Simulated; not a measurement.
# Geometry relaxation, with input and output: HfO2 (part 3 of 3)

HfO2 (12 atoms in the cell); DFT, r2SCAN+rVV10, plane waves, PAW, no spin polarisation; cutoff 500 eV, 6×6×6 k-mesh, Fermi–Dirac smearing of 0.03 eV. The structure derives from a Materials Project entry. The geometry comes from this level: PBEsol.

Geometry of the input (Å; fractional positions):
```
5.0957  0.0000  -0.0019
0.0000  5.1771  0.0000
-0.8784  0.0000  5.1969
Hf 0.2771  0.4570  0.7082
Hf 0.7229  0.9570  0.7918
Hf 0.7229  0.5430  0.2918
Hf 0.2771  0.0430  0.2082
O  0.4471  0.7418  0.9800
O  0.5529  0.2418  0.5200
O  0.5529  0.2582  0.0200
O  0.4471  0.7582  0.4800
O  0.0712  0.3373  0.3409
O  0.9288  0.8373  0.1591
O  0.9288  0.6627  0.6591
O  0.0712  0.1627  0.8409
```

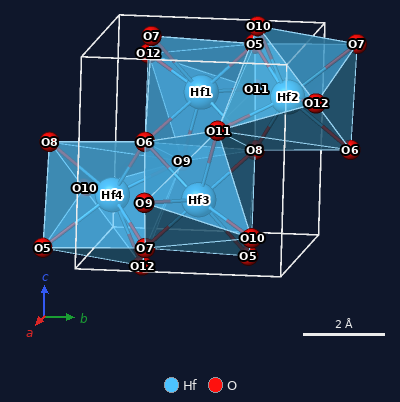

Fig. 1: The geometry at step 5 of the log (polyhedral view of the cell of the calculation, seen slightly off an axis; polyhedra are completed across the faces of the cell; atoms are numbered from 1 in the order of the input).

Output, continued
```
  k-point 79: bands = ["-47.9085", "-47.9085", "-47.9024", "-47.9024", "-16.3621", "-16.3621", "-16.3303", "-16.3303", "-15.9672", "-15.9672", "-15.9006", "-15.9006", "-15.8973", "-15.8973", "-15.8320", "-15.8320", "-4.3309", "-4.3309", "-4.0052", "-4.0052", "-3.0815", "-3.0815", "-3.0234", "-3.0234", "3.7124", "3.7124", "3.7223", "3.7223", "3.7296", "3.7296", "3.7325", "3.7325", "3.7481", "3.7481", "3.7482", "3.7482", "3.7537", "3.7537", "3.7567", "3.7567", "3.7625", "3.7625", "3.7632", "3.7632", "3.7749", "3.7749", "3.7869", "3.7869", "3.7965", "3.7965", "3.8129", "3.8129", "9.3053", "9.3053", "9.5449", "9.5449", "9.9099", "9.9099", "10.2987", "10.2987", "11.0056", "11.0056", "11.1065", "11.1065", "11.5849", "11.5849", "11.5909", "11.5909", "12.3231", "12.3231", "12.7181", "12.7181", "12.8104", "12.8104", "13.1891", "13.1891", "19.0955", "19.0955", "19.7670", "19.7670", "20.1081", "20.1081", "20.5771", "20.5771", "21.6168", "21.6168", "21.6583", "21.6583", "22.8216", "22.8216", "23.7385", "23.7385"]
--- Relaxed structure (7 steps of the walk, 7 accepted, 1 SCFs on fresh bases) ---
  F+E_penalty+E_count = -67492.52832666 eV   max|allowed force component| = 5.411e-4 eV/Å   (the final SCF, on the basis selected at the relaxed cell)
  cell:  # Å, volume = 137.0052 Å³
    - [5.090441789069324, 5.853058923625939e-22, 0.013796196007617677]
    - [-1.8462216060904924e-33, 5.184213611382986, -1.5898762268896982e-18]
    - [-0.8614602487462101, -1.5959809442226907e-18, 5.189236038078874]
  atoms:
    - { symbol: Hf, position: [0.2767422095837957, 0.4585542248416397, 0.7082678979564341] }
    - { symbol: Hf, position: [0.7232577904162044, 0.9585542248416399, 0.7917321020435661] }
    - { symbol: Hf, position: [0.7232577904162042, 0.5414457751583601, 0.2917321020435659] }
    - { symbol: Hf, position: [0.2767422095837958, 0.0414457751583601, 0.2082678979564341] }
    - { symbol: O, position: [0.44651348125314944, 0.7414219061383488, 0.9805246096306831] }
    - { symbol: O, position: [0.5534865187468506, 0.2414219061383488, 0.519475390369317] }
    - { symbol: O, position: [0.5534865187468506, 0.25857809386165115, 0.019475390369317048] }
    - { symbol: O, position: [0.4465134812531494, 0.758578093861651, 0.4805246096306829] }
    - { symbol: O, position: [0.07388748766599436, 0.34125882068475033, 0.3374468493561642] }
    - { symbol: O, position: [0.9261125123340057, 0.8412588206847507, 0.1625531506438358] }
    - { symbol: O, position: [0.9261125123340055, 0.6587411793152493, 0.6625531506438358] }
    - { symbol: O, position: [0.07388748766599437, 0.15874117931524956, 0.8374468493561643] }
```

Trajectory as extended XYZ (Å, eV, eV/Å), 8 frames, from step=1 to step=8
```
12
Lattice="5.0957 0.0000 -0.0019 0.0000 5.1771 0.0000 -0.8784 0.0000 5.1969" Properties=species:S:1:pos:R:3:forces:R:3 step=1 energy=-67492.52518 pressure_GPa=0.36
Hf    0.7902    2.3661    3.6798   -0.0547   0.0637  -0.0017
Hf    2.9879    4.9547    4.1137    0.0547   0.0637   0.0017
Hf    3.4271    2.8109    1.5152    0.0547  -0.0637   0.0017
Hf    1.2294    0.2224    1.0814   -0.0547  -0.0637  -0.0017
O     1.4176    3.8404    5.0921   -0.0266   0.0044  -0.0062
O     2.3605    1.2519    2.7014    0.0266   0.0044   0.0062
O     2.7997    1.3366    0.1029    0.0266  -0.0044   0.0062
O     1.8568    3.9252    2.4936   -0.0266  -0.0044  -0.0062
O     0.0635    1.7463    1.7715    0.0117  -0.0082  -0.0258
O     4.5930    4.3348    0.8251   -0.0117  -0.0082   0.0258
O     4.1538    3.4307    3.4235   -0.0117   0.0082   0.0258
O    -0.3757    0.8422    4.3700    0.0117   0.0082  -0.0258
12
Lattice="5.0992 0.0000 0.0079 0.0000 5.1826 0.0000 -0.8689 0.0000 5.1948" Properties=species:S:1:pos:R:3:forces:R:3 step=2 energy=-67492.52654 pressure_GPa=-0.07
Hf    0.7949    2.3729    3.6807    0.0235   0.0419   0.0157
Hf    3.0008    4.9642    4.1194   -0.0235   0.0419  -0.0157
Hf    3.4353    2.8098    1.5220   -0.0235  -0.0419  -0.0157
Hf    1.2294    0.2185    1.0833    0.0235  -0.0419   0.0157
O     1.4303    3.8430    5.0952   -0.0296   0.0257  -0.0140
O     2.3654    1.2517    2.7050    0.0296   0.0257   0.0140
O     2.7999    1.3396    0.1076    0.0296  -0.0257   0.0140
O     1.8648    3.9309    2.4978   -0.0296  -0.0257  -0.0140
O     0.0698    1.7480    1.7707   -0.0166   0.0187  -0.0199
O     4.5949    4.3393    0.8346    0.0166   0.0187   0.0199
O     4.1604    3.4347    3.4320    0.0166  -0.0187   0.0199
O    -0.3647    0.8433    4.3681   -0.0166  -0.0187  -0.0199
12
Lattice="5.0978 0.0000 0.0089 0.0000 5.1795 0.0000 -0.8677 0.0000 5.1984" Properties=species:S:1:pos:R:3:forces:R:3 step=3 energy=-67492.52727 pressure_GPa=-0.09
Hf    0.7958    2.3725    3.6841    0.0038   0.0280   0.0057
Hf    3.0004    4.9623    4.1224   -0.0038   0.0280  -0.0057
Hf    3.4343    2.8070    1.5232   -0.0038  -0.0280  -0.0057
Hf    1.2296    0.2172    1.0849    0.0038  -0.0280   0.0057
O     1.4294    3.8419    5.0986   -0.0178   0.0039  -0.0104
O     2.3668    1.2522    2.7079    0.0178   0.0039   0.0104
O     2.8007    1.3375    0.1087    0.0178  -0.0039   0.0104
O     1.8633    3.9273    2.4994   -0.0178  -0.0039  -0.0104
O     0.0711    1.7482    1.7715   -0.0089   0.0118  -0.0127
O     4.5928    4.3379    0.8366    0.0089   0.0118   0.0127
O     4.1589    3.4313    3.4358    0.0089  -0.0118   0.0127
O    -0.3627    0.8416    4.3707   -0.0089  -0.0118  -0.0127
12
Lattice="5.0950 0.0000 0.0113 0.0000 5.1798 0.0000 -0.8648 0.0000 5.1959" Properties=species:S:1:pos:R:3:forces:R:3 step=4 energy=-67492.52797 pressure_GPa=-0.06
Hf    0.7972    2.3755    3.6827   -0.0055  -0.0102   0.0063
Hf    3.0006    4.9654    4.1224    0.0055  -0.0102  -0.0063
Hf    3.4330    2.8043    1.5244    0.0055   0.0102  -0.0063
Hf    1.2296    0.2144    1.0848   -0.0055   0.0102   0.0063
O     1.4296    3.8419    5.0975   -0.0074   0.0003   0.0025
O     2.3682    1.2519    2.7076    0.0074   0.0003  -0.0025
O     2.8006    1.3380    0.1097    0.0074  -0.0003  -0.0025
O     1.8620    3.9279    2.4995   -0.0074  -0.0003   0.0025
O     0.0767    1.7567    1.7634    0.0168  -0.0064  -0.0037
O     4.5859    4.3466    0.8458   -0.0168  -0.0064   0.0037
O     4.1535    3.4231    3.4437   -0.0168   0.0064   0.0037
O    -0.3557    0.8332    4.3613    0.0168   0.0064  -0.0037
12
Lattice="5.0911 0.0000 0.0128 0.0000 5.1821 0.0000 -0.8626 0.0000 5.1930" Properties=species:S:1:pos:R:3:forces:R:3 step=5 energy=-67492.52824 pressure_GPa=0.02
Hf    0.7976    2.3769    3.6815    0.0059  -0.0112   0.0054
Hf    2.9996    4.9680    4.1208   -0.0059  -0.0112  -0.0054
Hf    3.4309    2.8052    1.5243   -0.0059   0.0112  -0.0054
Hf    1.2289    0.2141    1.0850    0.0059   0.0112   0.0054
O     1.4278    3.8433    5.0959    0.0042  -0.0077   0.0044
O     2.3694    1.2523    2.7064   -0.0042  -0.0077  -0.0044
O     2.8007    1.3388    0.1099   -0.0042   0.0077  -0.0044
O     1.8591    3.9298    2.4994    0.0042   0.0077   0.0044
O     0.0810    1.7624    1.7585    0.0112  -0.0036  -0.0019
O     4.5788    4.3535    0.8508   -0.0112  -0.0036   0.0019
O     4.1475    3.4197    3.4473   -0.0112   0.0036   0.0019
O    -0.3503    0.8286    4.3550    0.0112   0.0036  -0.0019
12
Lattice="5.0911 0.0000 0.0133 0.0000 5.1842 0.0000 -0.8621 0.0000 5.1897" Properties=species:S:1:pos:R:3:forces:R:3 step=6 energy=-67492.52836 pressure_GPa=-0.05
Hf    0.7985    2.3772    3.6792   -0.0040  -0.0002   0.0015
Hf    2.9995    4.9693    4.1187    0.0040  -0.0002  -0.0015
Hf    3.4306    2.8070    1.5239    0.0040   0.0002  -0.0015
Hf    1.2295    0.2149    1.0843   -0.0040   0.0002   0.0015
O     1.4278    3.8438    5.0948    0.0021  -0.0006  -0.0015
O     2.3702    1.2517    2.7031   -0.0021  -0.0006   0.0015
O     2.8012    1.3404    0.1082   -0.0021   0.0006   0.0015
O     1.8589    3.9326    2.5000    0.0021   0.0006  -0.0015
O     0.0849    1.7686    1.7528    0.0003  -0.0001  -0.0006
O     4.5752    4.3607    0.8554   -0.0003  -0.0001   0.0006
O     4.1442    3.4156    3.4503   -0.0003   0.0001   0.0006
O    -0.3462    0.8235    4.3476    0.0003   0.0001  -0.0006
12
Lattice="5.0904 0.0000 0.0138 0.0000 5.1842 0.0000 -0.8615 0.0000 5.1892" Properties=species:S:1:pos:R:3:forces:R:3 step=7 energy=-67492.52839 pressure_GPa=-0.00
Hf    0.7986    2.3772    3.6792   -0.0001   0.0001  -0.0002
Hf    2.9997    4.9694    4.1185    0.0001   0.0001   0.0002
Hf    3.4304    2.8070    1.5238    0.0001  -0.0001   0.0002
Hf    1.2293    0.2149    1.0846   -0.0001  -0.0001  -0.0002
O     1.4283    3.8437    5.0943    0.0002   0.0002   0.0002
O     2.3700    1.2516    2.7033   -0.0002   0.0002  -0.0002
O     2.8007    1.3405    0.1087   -0.0002  -0.0002  -0.0002
O     1.8590    3.9326    2.4997    0.0002  -0.0002   0.0002
O     0.0854    1.7692    1.7521    0.0002   0.0004   0.0005
O     4.5743    4.3613    0.8563   -0.0002   0.0004  -0.0005
O     4.1436    3.4151    3.4509   -0.0002  -0.0004  -0.0005
O    -0.3453    0.8229    4.3467    0.0002  -0.0004   0.0005
12
Lattice="5.0904 0.0000 0.0138 0.0000 5.1842 0.0000 -0.8615 0.0000 5.1892" Properties=species:S:1:pos:R:3:forces:R:3 step=8 energy=-67492.52833 pressure_GPa=-0.00
Hf    0.7986    2.3772    3.6792   -0.0002   0.0002  -0.0002
Hf    2.9997    4.9694    4.1185    0.0002   0.0002   0.0002
Hf    3.4304    2.8070    1.5238    0.0002  -0.0002   0.0002
Hf    1.2293    0.2149    1.0846   -0.0002  -0.0002  -0.0002
O     1.4283    3.8437    5.0943    0.0002   0.0002   0.0002
O     2.3700    1.2516    2.7033   -0.0002   0.0002  -0.0002
O     2.8007    1.3405    0.1087   -0.0002  -0.0002  -0.0002
O     1.8590    3.9326    2.4997    0.0002  -0.0002   0.0002
O     0.0854    1.7692    1.7521    0.0002   0.0004   0.0005
O     4.5743    4.3613    0.8563   -0.0002   0.0004  -0.0005
O     4.1436    3.4151    3.4509   -0.0002  -0.0004  -0.0005
O    -0.3453    0.8229    4.3467    0.0002  -0.0004   0.0005
```

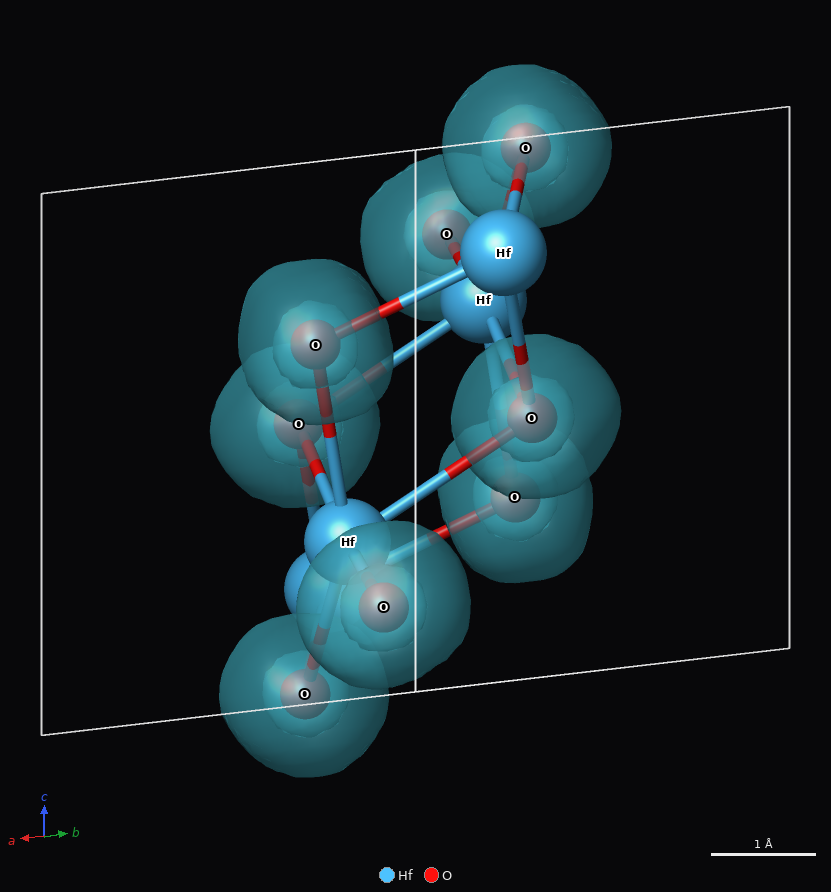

Fig. 2: Isosurface of the ELF at 0.75 (cyan), seen along [110]. Core shells and regions of very low density are left out. Sticks mark near contacts. The outline is the cell set on symmetry axes. Profiles from the grid: Hf–O (2.04 Å): the ELF peaks at about 0.85 in the valence shell of O, 0.6 Å from its nucleus, and drops to about 0.20 between the two atoms. Hf–O (2.13 Å): the ELF peaks at about 0.85 in the valence shell of O, 0.6 Å from its nucleus, and drops to about 0.15 between the two atoms. The plotted fields are those of the smooth pseudo-waves, so they aren't physical inside the PAW spheres.

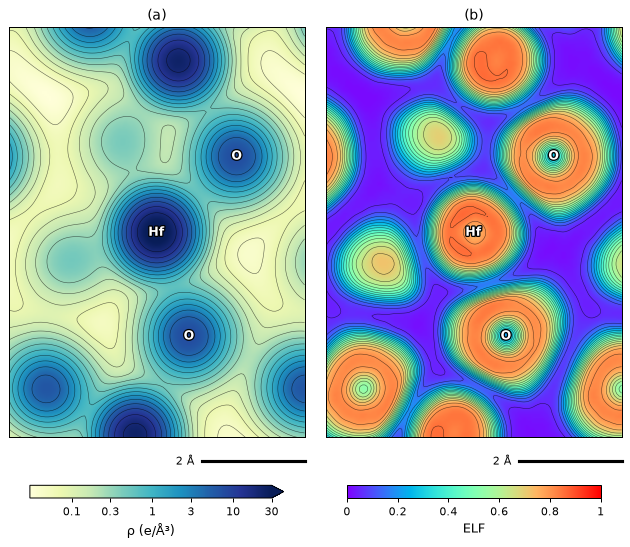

Fig. 3: (a) valence electron density; (b) ELF on the (011) plane of the conventional cell. The section cuts through Hf and O sites. Hf–O (2.13 Å): ρ is about 0.66 e/Å³ halfway; the ELF peaks at about 0.85 in the valence shell of O, 0.6 Å from its nucleus, and drops to about 0.15 between the two atoms. Away from the nuclei the density in this plane falls to 0.03 e/Å³ at its lowest. The strong features right at Hf lie inside the PAW spheres (semicore, d or f shells) and say nothing about bonding.

Run time: the r2SCAN+rVV10 relaxation behind this (12 atoms in its input) took 4.9 min of wall time on 4 threads of Arm Neoverse V1, with a peak memory of 1.7 GiB. Launch command: `dft run input.yaml --threads 4 --pin off --max-ram 4608MiB --backend cpu --events-out ev --progress --plain --runs-dir out`. The host was shared with other jobs. The program was a development build.
